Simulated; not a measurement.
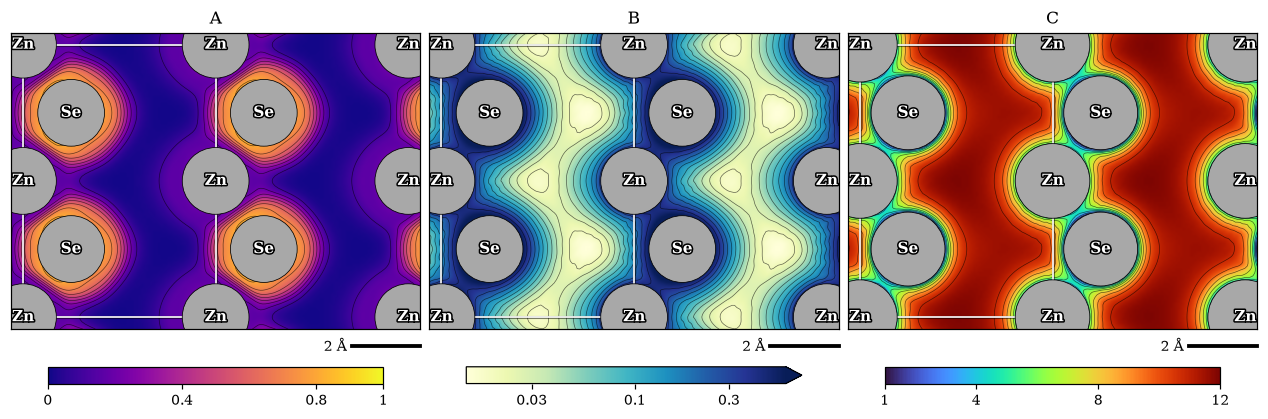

ZnSe: 3 fields on the (110) plane of the conventional cell, with unlabelled colour scales. Grey discs cover the atomic cores.

Space group F-43m.

These are results of DFT PBEsol, scalar-relativistic, plane waves, PAW, not measurements.

Question: Match the panels to the quantities (electron localisation function, electrostatic potential energy of an electron and valence pseudo-density).

Answer: Panel A: electron localisation function. Panel B: valence pseudo-density. Panel C: electrostatic potential energy of an electron (low next to the atoms, rising into the space between them). From the grid: Zn–Se (2.44 Å): ρ is about 0.47 e/Å³ halfway; the ELF is about 0.60 at the midpoint.

A run of the PBEsol cell relaxation behind this (2 atoms in its input) needed 3.8 s on one thread of Intel Xeon Platinum 8488C (Sapphire Rapids). The host was shared with other jobs. The program was a development build.
